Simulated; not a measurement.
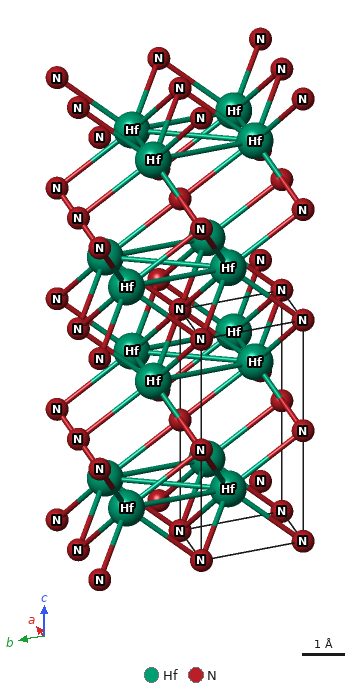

Reference structure: a symmetric starting cell of HfN. The picture is a ball-and-stick view of the cell of the calculation, repeated 2 × 2 × 2 with one cell outlined, seen from a free direction.

Computed with DFT PBE, scalar-relativistic, plane waves, PAW. Settings: plane-wave cutoff 420 eV; k-point mesh 15 × 15 × 8; occupations gaussian; smearing width 0.1 eV; no spin polarisation.

The variant: The cell is strained by −1.4 % along c and +0.1 % across it (volume −1.2 %), the atoms keeping their fractional coordinates. No relaxation follows. The starting cell wasn't computed here and needn't be at equilibrium, so the pressure needn't be due to the change alone.

Input
```yaml
crystal:
  lattice:
    - [3.1371672862, 0.0, 0.0]
    - [-1.5685836432, 2.7168665658, 0.0]
    - [0.0, 0.0, 5.3411496426]
  atoms:
    - { symbol: Hf, position: [0.66666667, 0.33333333, 0.75] }
    - { symbol: Hf, position: [0.33333333, 0.66666667, 0.25] }
    - { symbol: "N", position: [0.0, 0.0, 0.0] }
    - { symbol: "N", position: [0.0, 0.0, 0.5] }
basis:
  ecutwfc: 420
kpoints:
  mp_grid: { grid: [15, 15, 8] }
hamiltonian:
  xc: pbe
scf:
  occupations: { method: gaussian, width: 0.1 }
output:
  forces: true
  stress: true
  eigenvalues: true
```

Command:
```bash
dft run input.yaml --threads 1 --pin off --max-ram 1331MiB --backend cpu --events-out ev --progress --plain --runs-dir out
```

Predict the response.

Answer. Some distances before and after: Hf–Hf 3.257 → 3.227 Å, Hf–N 2.260 → 2.250 Å. The space group stays P6_3/mmc (No. 194). The pressure is 9.6 GPa (not all of it need come from the change, since the unchanged cell can be under pressure at this level too). The principal stresses (compression positive) are 13.7 GPa along c and 7.6 GPa across it. All forces vanish by symmetry.

Drawn alike, the variant:

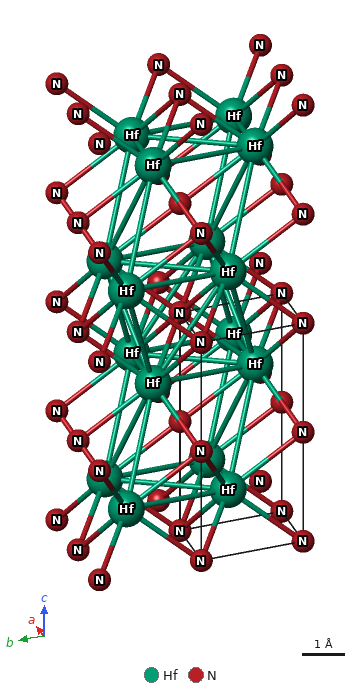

The PBE single point behind this (4 atoms in its input) took 26 s of wall time on one thread (processor not recorded). The program was a development build.
